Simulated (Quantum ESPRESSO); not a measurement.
Electronic-structure run of ZrO$_{2}$ (part 2 of 2)

Continued. System: ZrO$_{2}$ (Fm-3m, 3 atoms in the cell). Method: Kohn-Sham DFT of a periodic cell, AM05, spin-orbit coupling, PseudoDojo 0.4 FR PBE standard, no spin polarisation (Quantum ESPRESSO 7.5); cutoff 1142.88 eV, 9×9×9 k-mesh, fermi-dirac of 0.05 eV. The structure derives from a Materials Project entry.

Geometry of the input (Å; fractional positions):
```
0.0000  2.5451  2.5451
2.5451  0.0000  2.5451
2.5451  2.5451  0.0000
Zr 0.0000  0.0000  0.0000
O  0.7500  0.7500  0.7500
O  0.2500  0.2500  0.2500
```

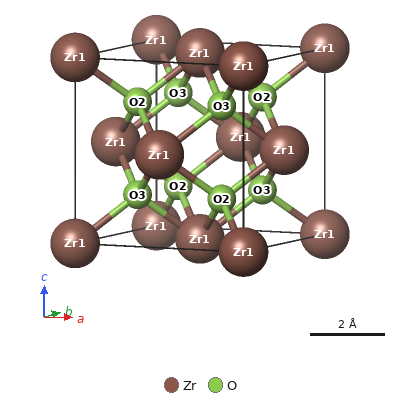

**Figure 1.** The structure as given in the input (ball-and-stick view of the cell 4 times as large as that of the calculation, set on its symmetry axes, seen at an oblique angle; atoms are numbered from 1 in the order of the input).

## What the program printed, continued
```
          k = 0.3143 0.3143-0.3143 (  2902 PWs)   bands (ev):

   -35.6553 -35.6553 -15.0835 -15.0835 -13.5167 -13.5167 -13.1112 -13.1112
    -4.9913  -4.9913  -3.7367  -3.7367   7.8777   7.8777   7.8851   7.8851
     9.5564   9.5564   9.7212   9.7212  10.4841  10.4841  10.5716  10.5716
    16.1238  16.1238  16.1829  16.1829  18.2604  18.2604  20.6024  20.6024
    20.7072  20.7072  21.2743  21.2743  25.9222  25.9222

          k = 0.1571-0.0000 0.0000 (  2850 PWs)   bands (ev):

   -35.6947 -35.6947 -14.8480 -14.8480 -13.1202 -13.1202 -13.0589 -13.0589
    -5.7226  -5.7226  -3.5389  -3.5389   7.0341   7.0341   7.0393   7.0393
     7.3842   7.3842  10.6380  10.6380  11.6452  11.6452  11.6949  11.6949
    15.6072  15.6072  15.8859  15.8859  19.2543  19.2543  21.0850  21.0850
    21.1477  21.1477  21.3420  21.3420  26.2197  26.2197

          k = 0.2357 0.0786-0.0786 (  2883 PWs)   bands (ev):

   -35.6833 -35.6833 -14.9105 -14.9105 -13.2454 -13.2454 -13.0847 -13.0847
    -5.3699  -5.3699  -3.7673  -3.7673   7.2757   7.2757   7.2964   7.2964
     8.1062   8.1062   9.8423   9.8423  11.4278  11.4278  11.5019  11.5019
    15.8879  15.8879  16.2260  16.2260  19.5108  19.5108  20.6974  20.6974
    20.7754  20.7754  21.1488  21.1488  25.9939  25.9939

          k = 0.3143 0.1571-0.1571 (  2885 PWs)   bands (ev):

   -35.6677 -35.6677 -14.9998 -14.9998 -13.3973 -13.3973 -13.1185 -13.1185
    -4.9802  -4.9802  -3.9444  -3.9444   7.6118   7.6118   7.6310   7.6310
     9.0643   9.0643   9.3089   9.3089  10.9753  10.9753  11.1338  11.1338
    16.1312  16.1312  16.4249  16.4249  18.7771  18.7771  20.4310  20.4310
    20.5575  20.5575  21.7682  21.7682  25.6361  25.6361

          k = 0.3928 0.2357-0.2357 (  2892 PWs)   bands (ev):

   -35.6551 -35.6551 -15.0740 -15.0740 -13.5043 -13.5043 -13.1465 -13.1465
    -4.8623  -4.8623  -3.8567  -3.8567   7.7738   7.7738   7.9185   7.9185
     9.1415   9.1415   9.8257   9.8257  10.7008  10.7008  10.7688  10.7688
    16.1826  16.1826  16.3258  16.3258  18.3324  18.3324  20.2670  20.2670
    20.4504  20.4504  21.9237  21.9237  25.9191  25.9191

          k =-0.2357-0.3928 0.3928 (  2897 PWs)   bands (ev):

   -35.6515 -35.6515 -15.0950 -15.0950 -13.5326 -13.5326 -13.1551 -13.1551
    -4.8680  -4.8680  -3.7861  -3.7861   7.7319   7.7319   8.0883   8.0883
     9.1957   9.1957  10.0250  10.0250  10.3309  10.3309  10.8845  10.8845
    16.1201  16.1201  16.3162  16.3162  18.2696  18.2696  20.1534  20.1534
    20.5233  20.5233  21.8027  21.8027  26.1980  26.1980

          k =-0.1571-0.3143 0.3143 (  2904 PWs)   bands (ev):

   -35.6587 -35.6587 -15.0522 -15.0522 -13.4752 -13.4752 -13.1397 -13.1397
    -4.8746  -4.8746  -3.9043  -3.9043   7.5910   7.5910   8.0142   8.0142
     9.4628   9.4628   9.6054   9.6054  10.0897  10.0897  11.2115  11.2115
    16.0421  16.0421  16.5181  16.5181  18.4339  18.4339  20.1003  20.1003
    20.6566  20.6566  22.0234  22.0234  25.7430  25.7430

          k =-0.0786-0.2357 0.2357 (  2885 PWs)   bands (ev):

   -35.6731 -35.6731 -14.9683 -14.9683 -13.3476 -13.3476 -13.1065 -13.1065
    -5.1031  -5.1031  -3.8991  -3.8991   7.3708   7.3708   7.6447   7.6447
     8.7076   8.7076   9.9933   9.9933  10.2928  10.2928  11.5366  11.5366
    16.0016  16.0016  16.4923  16.4923  18.9861  18.9861  20.1867  20.1867
    20.9484  20.9484  21.6702  21.6702  25.6940  25.6940

          k =-0.0000-0.1571 0.1571 (  2858 PWs)   bands (ev):

   -35.6881 -35.6881 -14.8846 -14.8846 -13.1991 -13.1991 -13.0687 -13.0687
    -5.5208  -5.5208  -3.6706  -3.6706   7.1361   7.1361   7.2346   7.2346
     7.7724   7.7724  10.6796  10.6796  10.8305  10.8305  11.6975  11.6975
    15.8026  15.8026  16.1360  16.1360  19.4031  19.4031  20.6576  20.6576
    21.0864  21.0864  21.2974  21.2974  26.0272  26.0272

          k = 0.3143-0.0000 0.0000 (  2886 PWs)   bands (ev):

   -35.6757 -35.6757 -14.9509 -14.9509 -13.3114 -13.3114 -13.1168 -13.1168
    -5.1037  -5.1037  -3.9392  -3.9392   7.4613   7.4613   7.4867   7.4867
     8.7031   8.7031   8.8355   8.8355  11.6137  11.6137  11.6697  11.6697
    15.9842  15.9842  16.2976  16.2976  20.2404  20.2404  20.3161  20.3161
    20.4112  20.4112  20.5990  20.5990  26.4096  26.4096

          k = 0.3928 0.0786-0.0786 (  2892 PWs)   bands (ev):

   -35.6629 -35.6629 -15.0205 -15.0205 -13.4225 -13.4225 -13.1580 -13.1580
    -4.7176  -4.7176  -4.1373  -4.1373   7.6984   7.6984   7.8113   7.8113
     8.2291   8.2291   9.6225   9.6225  11.3505  11.3505  11.4147  11.4147
    16.2322  16.2322  16.3774  16.3774  19.3359  19.3359  19.9957  19.9957
    20.1176  20.1176  21.6502  21.6502  26.4977  26.4977

          k = 0.4714 0.1571-0.1571 (  2893 PWs)   bands (ev):

   -35.6510 -35.6510 -15.0832 -15.0832 -13.5126 -13.5126 -13.2077 -13.2077
    -4.5579  -4.5579  -4.0848  -4.0848   7.4753   7.4753   8.1664   8.1664
     8.4214   8.4214  10.5017  10.5017  10.8923  10.8923  11.0151  11.0151
    16.3578  16.3578  16.4076  16.4076  18.6068  18.6068  19.6800  19.6800
    20.0100  20.0100  22.6387  22.6387  26.4086  26.4086

          k =-0.1571-0.4714 0.4714 (  2899 PWs)   bands (ev):

   -35.6456 -35.6456 -15.1087 -15.1087 -13.5504 -13.5504 -13.2383 -13.2383
    -4.5828  -4.5828  -3.9474  -3.9474   7.4048   7.4048   8.4782   8.4782
     8.5672   8.5672  10.2191  10.2191  10.8588  10.8588  11.0733  11.0733
    16.2131  16.2131  16.5834  16.5834  18.3241  18.3241  19.4748  19.4748
    20.1213  20.1213  22.8695  22.8695  26.6308  26.6308

          k =-0.0786-0.3928 0.3928 (  2889 PWs)   bands (ev):

   -35.6491 -35.6491 -15.0886 -15.0886 -13.5242 -13.5242 -13.2277 -13.2277
    -4.5671  -4.5671  -4.0299  -4.0299   7.4318   7.4318   8.6220   8.6220
     8.7858   8.7858   9.6174   9.6174  10.5387  10.5387  11.3974  11.3974
    15.9935  15.9935  16.7815  16.7815  18.5482  18.5482  19.3276  19.3276
    20.3013  20.3013  22.8650  22.8650  26.5213  26.5213

          k = 0.0000-0.3143 0.3143 (  2898 PWs)   bands (ev):

   -35.6600 -35.6600 -15.0343 -15.0343 -13.4449 -13.4449 -13.1755 -13.1755
    -4.7253  -4.7253  -4.0703  -4.0703   7.4110   7.4110   8.1950   8.1950
     9.3037   9.3037   9.6799   9.6799   9.7395   9.7395  11.6356  11.6356
    15.9426  15.9426  16.7703  16.7703  18.9293  18.9293  19.3789  19.3789
    20.6235  20.6235  22.4703  22.4703  26.1781  26.1781

          k = 0.4714 0.0000-0.0000 (  2902 PWs)   bands (ev):

   -35.6540 -35.6540 -15.0703 -15.0703 -13.4971 -13.4971 -13.1820 -13.1820
    -4.3724  -4.3724  -4.3371  -4.3371   7.2469   7.2469   8.1245   8.1245
     8.1780   8.1780  10.4434  10.4434  11.2972  11.2972  11.3538  11.3538
    16.2162  16.2162  16.4690  16.4690  19.3924  19.3924  19.6483  19.6483
    19.7340  19.7340  22.0029  22.0029  27.2556  27.2556

          k = 0.5500 0.0786-0.0786 (  2887 PWs)   bands (ev):

   -35.6450 -35.6450 -15.1164 -15.1164 -13.5594 -13.5594 -13.2238 -13.2238
    -4.4512  -4.4512  -4.0842  -4.0842   6.7915   6.7915   8.4839   8.4839
     8.5530   8.5530  10.9165  10.9165  11.0139  11.0139  11.2779  11.2779
    16.1673  16.1673  16.6624  16.6624  18.6899  18.6899  19.3632  19.3632
    19.6328  19.6328  23.2553  23.2553  27.1804  27.1804

          k =-0.0786-0.5500 0.5500 (  2899 PWs)   bands (ev):

   -35.6402 -35.6402 -15.1324 -15.1324 -13.5805 -13.5805 -13.2745 -13.2745
    -4.4482  -4.4482  -3.9745  -3.9745   6.7987   6.7987   8.5543   8.5543
     8.8754   8.8754  10.2569  10.2569  10.9163  10.9163  11.7233  11.7233
    16.1966  16.1966  16.8102  16.8102  18.3305  18.3305  19.0163  19.0163
    19.7218  19.7218  24.0869  24.0869  26.8592  26.8592

          k =-0.0000-0.4714 0.4714 (  2894 PWs)   bands (ev):

   -35.6418 -35.6418 -15.1182 -15.1182 -13.5636 -13.5636 -13.2855 -13.2855
    -4.3951  -4.3951  -4.0525  -4.0525   7.1436   7.1436   8.4510   8.4510
     9.1652   9.1652   9.4822   9.4822  11.0813  11.0813  11.5237  11.5237
    16.0934  16.0934  16.8924  16.8924  18.5927  18.5927  18.7969  18.7969
    19.9305  19.9305  23.7305  23.7305  27.4460  27.4468

          k = 0.6285-0.0000 0.0000 (  2906 PWs)   bands (ev):

   -35.6398 -35.6398 -15.1491 -15.1491 -13.6039 -13.6039 -13.2241 -13.2241
    -4.5718  -4.5718  -3.8636  -3.8636   6.3170   6.3170   8.8174   8.8174
     8.9068   8.9068  10.7537  10.7537  10.7929  10.7929  11.9254  11.9254
    15.9645  15.9645  16.8270  16.8270  18.2128  18.2128  19.4381  19.4381
    19.5174  19.5174  24.3062  24.3062  27.0866  27.0866

          k = 0.0000-0.6285 0.6285 (  2894 PWs)   bands (ev):

   -35.6379 -35.6379 -15.1539 -15.1539 -13.6097 -13.6097 -13.2498 -13.2498
    -4.5536  -4.5536  -3.8336  -3.8336   6.3277   6.3277   8.8603   8.8603
     9.0315   9.0315  10.4892  10.4892  10.7138  10.7138  12.1256  12.1256
    16.0299  16.0299  16.8803  16.8803  18.0462  18.0462  19.2676  19.2676
    19.5196  19.5196  25.3808  25.3808  25.9025  25.9025

          k = 0.3143 0.1571-0.0000 (  2887 PWs)   bands (ev):

   -35.6712 -35.6712 -14.9757 -14.9757 -13.3536 -13.3536 -13.1284 -13.1284
    -4.9999  -4.9999  -3.9771  -3.9771   7.4257   7.4257   7.6847   7.6847
     8.9378   8.9378   9.0697   9.0697  10.9408  10.9408  11.6649  11.6649
    16.0190  16.0190  16.4827  16.4827  19.3313  19.3313  19.9109  19.9109
    20.7539  20.7539  21.5673  21.5673  26.1242  26.1242

          k = 0.3928 0.2357-0.0786 (  2886 PWs)   bands (ev):

   -35.6575 -35.6575 -15.0495 -15.0495 -13.4661 -13.4661 -13.1803 -13.1803
    -4.6812  -4.6812  -4.0745  -4.0745   7.5413   7.5413   8.1270   8.1270
     8.6820   8.6820   9.9024   9.9024  10.4185  10.4185  11.4485  11.4485
    16.0855  16.0855  16.6202  16.6202  18.7587  18.7587  19.6391  19.6391
    20.4077  20.4077  22.3964  22.3964  26.1500  26.1500

          k =-0.2357-0.3928 0.5500 (  2898 PWs)   bands (ev):

   -35.6484 -35.6484 -15.0973 -15.0973 -13.5348 -13.5348 -13.2147 -13.2147
    -4.6516  -4.6516  -3.9366  -3.9366   7.5838   7.5838   8.2020   8.2020
     8.7830   8.7830  10.1878  10.1878  10.5658  10.5658  11.1120  11.1120
    16.1830  16.1830  16.5246  16.5246  18.3537  18.3537  19.6564  19.6564
    20.2445  20.2445  22.5789  22.5789  26.4308  26.4308

          k = 0.4714 0.1571 0.0000 (  2892 PWs)   bands (ev):

   -35.6521 -35.6521 -15.0764 -15.0764 -13.5022 -13.5022 -13.2080 -13.2080
    -4.3838  -4.3838  -4.2816  -4.2816   7.3736   7.3736   8.1021   8.1021
     8.3456   8.3456  10.5257  10.5257  10.8435  10.8435  11.3578  11.3578
    16.2811  16.2811  16.5054  16.5054  19.1463  19.1463  19.2522  19.2522
    19.9295  19.9295  22.5951  22.5951  26.8370  26.8370

          k =-0.1571-0.4714 0.6285 (  2896 PWs)   bands (ev):

   -35.6437 -35.6437 -15.1137 -15.1137 -13.5520 -13.5520 -13.2656 -13.2656
    -4.3942  -4.3942  -4.0998  -4.0998   7.1945   7.1945   8.1071   8.1071
     8.8592   8.8592  10.3303  10.3303  11.0718  11.0718  11.2750  11.2750
    16.3407  16.3407  16.6184  16.6184  18.5306  18.5306  19.1097  19.1097
    19.8175  19.8175  23.4704  23.4704  26.9217  26.9217

          k =-0.0786-0.3928 0.5500 (  2900 PWs)   bands (ev):

   -35.6418 -35.6418 -15.1185 -15.1185 -13.5593 -13.5593 -13.2896 -13.2896
    -4.3911  -4.3911  -4.0565  -4.0565   7.3331   7.3331   8.0073   8.0073
     9.1633   9.1633   9.8442   9.8442  11.0492  11.0492  11.4424  11.4424
    16.2756  16.2756  16.7390  16.7390  18.4276  18.4276  18.9809  18.9809
    19.8795  19.8795  23.6136  23.6136  27.0937  27.0937

          k = 0.0000-0.3143 0.4714 (  2897 PWs)   bands (ev):

   -35.6472 -35.6472 -15.0940 -15.0940 -13.5269 -13.5269 -13.2544 -13.2544
    -4.3930  -4.3930  -4.1668  -4.1668   7.4603   7.4603   8.1842   8.1842
     8.8472   8.8472   9.8496   9.8496  10.8109  10.8109  11.3905  11.3905
    16.1081  16.1081  16.7780  16.7780  18.8649  18.8649  18.8948  18.8948
    20.0880  20.0880  23.1911  23.1911  26.8770  26.8771

          k =-0.0786-0.5500 0.7071 (  2903 PWs)   bands (ev):

   -35.6395 -35.6395 -15.1404 -15.1404 -13.5899 -13.5899 -13.2622 -13.2622
    -4.4775  -4.4775  -3.9391  -3.9391   6.5764   6.5764   8.5033   8.5033
     9.0382   9.0382  10.5047  10.5047  10.8222  10.8222  11.8728  11.8728
    16.1777  16.1777  16.8031  16.8031  18.2557  18.2557  19.1552  19.1552
    19.5538  19.5538  24.3924  24.3924  26.8663  26.8663

          k =-0.0000-0.4714 0.6285 (  2900 PWs)   bands (ev):

   -35.6383 -35.6383 -15.1372 -15.1372 -13.5824 -13.5824 -13.3033 -13.3033
    -4.3920  -4.3920  -3.9852  -3.9852   6.8297   6.8297   8.2087   8.2087
     9.3314   9.3314  10.0625  10.0625  10.8356  10.8356  11.9525  11.9525
    16.3029  16.3029  16.8446  16.8446  18.2562  18.2562  18.8347  18.8347
    19.6264  19.6264  24.5499  24.5499  26.9943  26.9943

          k =-0.0786-0.3928 0.7071 (  2890 PWs)   bands (ev):

   -35.6389 -35.6389 -15.1294 -15.1294 -13.5659 -13.5659 -13.3222 -13.3222
    -4.2626  -4.2626  -4.1228  -4.1228   7.2728   7.2728   7.6879   7.6879
     9.4949   9.4949   9.9154   9.9154  10.8870  10.8870  11.8263  11.8263
    16.5092  16.5092  16.7042  16.7042  18.4407  18.4407  18.6458  18.6458
    19.6515  19.6515  24.2491  24.2491  27.5450  27.5450

     the Fermi energy is    13.9909 ev

!    total energy              =    -167.23964227 Ry
     estimated scf accuracy    <          1.4E-10 Ry
     smearing contrib. (-TS)   =      -0.00000000 Ry
     internal energy E=F+TS    =    -167.23964227 Ry

     The total energy is F=E-TS. E is the sum of the following terms:
     one-electron contribution =     -22.47695879 Ry
     hartree contribution      =      26.67129420 Ry
     xc contribution           =     -36.31066604 Ry
     ewald contribution        =    -135.12331163 Ry

     convergence has been achieved in  11 iterations

     Forces acting on atoms (cartesian axes, Ry/au):

     atom    1 type  1   force =     0.00000000    0.00000000   -0.00000000
     atom    2 type  2   force =     0.00000000    0.00000000    0.00000000
     atom    3 type  2   force =    -0.00000000    0.00000000    0.00000000

     Total force =     0.000000     Total SCF correction =     0.000000

     Computing stress (Cartesian axis) and pressure

          total   stress  (Ry/bohr**3)                   (kbar)     P=      -33.36
  -0.00022676  -0.00000000   0.00000000          -33.36       -0.00        0.00
  -0.00000000  -0.00022676   0.00000000           -0.00      -33.36        0.00
   0.00000000   0.00000000  -0.00022676            0.00        0.00      -33.36

=------------------------------------------------------------------------------=
   JOB DONE.
=------------------------------------------------------------------------------=
```

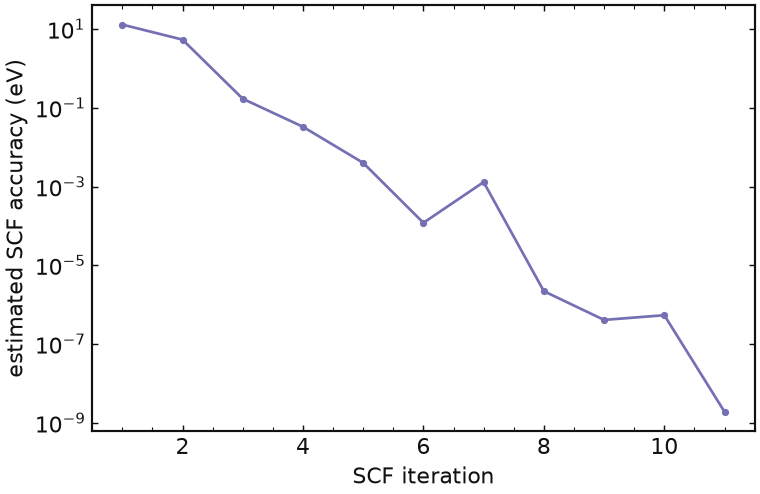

**Figure 2.** Convergence of the self-consistent field: estimated SCF accuracy against the iteration. The field takes 11 iterations in all.

Timing: the AM05 band structure with spin-orbit coupling behind this (3 atoms in its input) took 4.3 min on one thread of Arm Neoverse V1. The host was shared with other jobs.
